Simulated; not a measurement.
**A series of single points on MgAu**

System: MgAu (P4mm, 2 atoms in the cell).
Method: DFT PBEsol, scalar-relativistic, plane waves, PAW, no spin polarisation.

The 6 runs differ only in the geometry, by a shift of atoms along one path in a fixed cell. The shift s is measured from run 4: Au2 moves along the Cartesian direction (−1.00, 0.00, 0.00). The structure derives from an entry of the Crystallography Open Database.

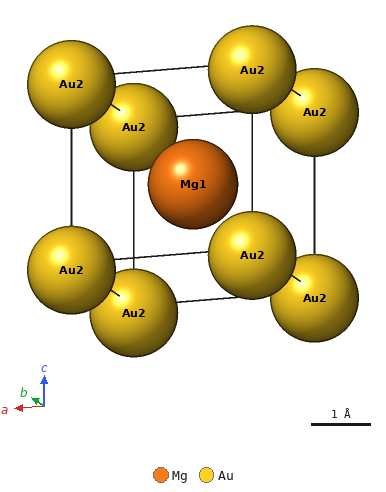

Figure 1. The structure of run 4 (spheres-only view of the cell of the calculation, set on other vectors, seen at an oblique angle; atoms are numbered from 1 in the order of the input). An atom can appear more than once, as a periodic image.

### Input of run 4
```yaml
crystal:
  lattice:
    - [3.259, 0.0, 0.0]
    - [0.0, 3.259, 0.0]
    - [0.0, 0.0, 3.259]
  atoms:
    - { symbol: Mg, position: [0.5, 0.5, 0.5] }
    - { symbol: Au, position: [-0.0383553237, 0.0, 0.0] }
basis:
  ecutwfc: 420
kpoints:
  mp_grid: { grid: [14, 14, 14] }
hamiltonian:
  xc: pbesol
scf:
  occupations: { method: gaussian, width: 0.15 }
output:
  forces: true
  stress: true
  eigenvalues: true
```

Command:
```bash
dft run input.yaml --threads 1 --pin off --max-ram 2560MiB --backend cpu --events-out ev --progress --plain --runs-dir out
```

Run 5 differs from it as follows:
```diff
-    - { symbol: Au, position: [-0.0383553237, 0.0, 0.0] }
+    - { symbol: Au, position: [-0.0460263885, 0.0, 0.0] }
```

### Results, with one run withheld

```tsv
run	shift s of Au2 (Å)	free energy per atom, from the lowest run given (meV)	pressure (GPa)	force along the path (eV/Å)
1	−0.3250	32.86	1.19	0.669
2	−0.1000	0.00	−0.03	−0.083
3	−0.0500	4.16	0.13	−0.250
4	0.0000	12.50	0.44	−0.417
5	0.0250	?	?	?
6	0.0500	25.02	0.90	−0.585
```

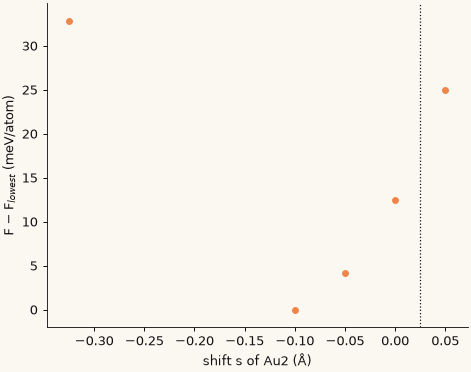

Figure 2. Free energy per atom of the runs given; the dotted line marks run 5.

Fit the runs given and predict run 5.

A cubic polynomial in the coordinate, fitted to the 5 runs given, misses them by under 0.01 meV per atom. With x = s + 0.0850, it reads F = 0.8096 + 66.515 x + 834.95 x² + 5.7159 x³ (meV per atom). At run 5 it gives 18.24 meV per atom, and the run itself gives 18.24. The slope of the fit gives a force −dF/ds of −0.501 eV/Å along the path (summed over the atoms that move), and the printed forces give −0.501 eV/Å. The fit has its minimum at s = −0.1248 Å.

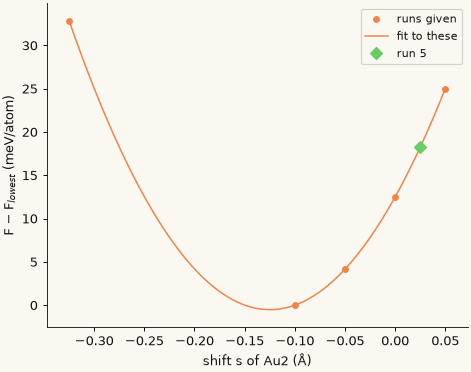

Figure 3. The fit and the withheld run.

### Output, shortened to warnings, some set-up lines, iterations and results (run 5)
```
Basis set: ecut = 420 eV, 691 PW (Γ), exchange–correlation on 48×48×48 points (8 copies of the dense FFT grid, shifted against one another)
Symmetry: 8 space group operations
k-points: 288 of 2744 (time reversal used)
Initial density: superposition of atomic densities (neutral atoms: chi_scale 0, normalization atom), corrected by the library's trained network
[...]
SCF iter   1: F=—  HF=-14920.312982 eV  |F-HF|=—  |Δ(HF+E_count)|=         —  Δρ=3.67e-3  dr2=3.28e-3  ethr=1.77e-3  ⟨swp⟩=4.9  Hψ=22420  notcnv=0
SCF iter   2: F=—  HF=-14920.312681 eV  |F-HF|=—  |Δ(HF+E_count)|=   3.02e-4  Δρ=1.57e-3  dr2=6.08e-4  ethr=1.13e-5  ⟨swp⟩=2.8  Hψ=11308  notcnv=0
SCF iter   3: F=—  HF=-14920.312432 eV  |F-HF|=—  |Δ(HF+E_count)|=   2.48e-4  Δρ=4.65e-4  dr2=7.07e-5  ethr=2.10e-6  ⟨swp⟩=2.1  Hψ=8376  notcnv=0
SCF iter   4: F=—  HF=-14920.312387 eV  |F-HF|=—  |Δ(HF+E_count)|=   4.58e-5  Δρ=2.48e-4  dr2=2.65e-5  ethr=2.44e-7  ⟨swp⟩=2.0  Hψ=7259  notcnv=0
SCF iter   5: F=—  HF=-14920.312380 eV  |F-HF|=—  |Δ(HF+E_count)|=   6.02e-6  Δρ=8.89e-5  dr2=3.28e-6  ethr=9.13e-8  ⟨swp⟩=2.1  Hψ=6994  notcnv=0
SCF iter   6: F=-14920.312380 eV  HF=-14920.312380 eV  |F-HF|=6.16e-8  |Δ(HF+E_count)|=   7.41e-7  Δρ=1.32e-5  dr2=7.48e-8  ethr=3.45e-10  ⟨swp⟩=4.6  Hψ=23657  notcnv=0
SCF 1 converged in 6 iterations: F = -14920.312380 eV  dr2 = 7.48e-8
SCF converged after 6 iterations
Free energy (F): -14920.312380 eV
Harris-Foulkes:  -14920.312380 eV  (|F-HF|=6.16e-8)
Internal energy: -14920.306192 eV  (E = F + TS)
E sigma→0 (E₀):  -14920.309286 eV
Entropy (-TS):   -0.006188 eV (-3.094 meV/atom)
Fermi energy:    14.223148 eV
--- Per-component energies (eV) ---
  E_band       = -609.262567
  E_kinetic    = 682.095280
  E_local      = -3464.684661  (includes V_loc(G=0)·N_el)
  E_nonlocal   = 171.122248
  E_hartree    = 1352.605896
  E_xc         = -256.804438
  E_vxc        = -313.837036  (∫ρ·V_xc dr)
  E_paw        = -9845.849127  (= ΣΔE_a)
  E_vpaw       = -389.157620  (= ΣTr[D̂ρ^β])
  E_aug_tail   = 0.001378  (compensation charges beyond the density's cutoff)
  E_ewald      = -3559.161109
  E_core_change = 0.368341  (= ΣΔE_core)
  E_smearing   = -0.006188  (= −TS)
  E_closure    = -0.000000  (closes the sum)
  Σ components = -14920.312380   (vs F -14920.312380, Δ=0.00e0)
--- Forces (eV/Å), atoms counted from 1 ---
  atom   1  Mg    -0.50081633    -0.00000000     0.00000000
  atom   2  Au     0.50088886     0.00000000     0.00000000
  max |Σ_I F_I| component: 7.25e-5 eV/Å
--- Stress (GPa, compression-positive) ---
        0.283769      -0.000000       0.000000
       -0.000000       0.831146       0.000000
        0.000000       0.000000       0.831146
  P = ⅓ Tr σ = 0.6487 GPa (6.487 kbar)
```

Notes: Spin–orbit coupling is left out, which matters for Au.

Time and hardware: 6 timed runs behind this (PBEsol single point; inputs of 2 atoms) took 15 to 21 s of wall time each (median 15 s), on one thread of Arm Neoverse V1. The hosts were shared with other jobs. The program was a development build.
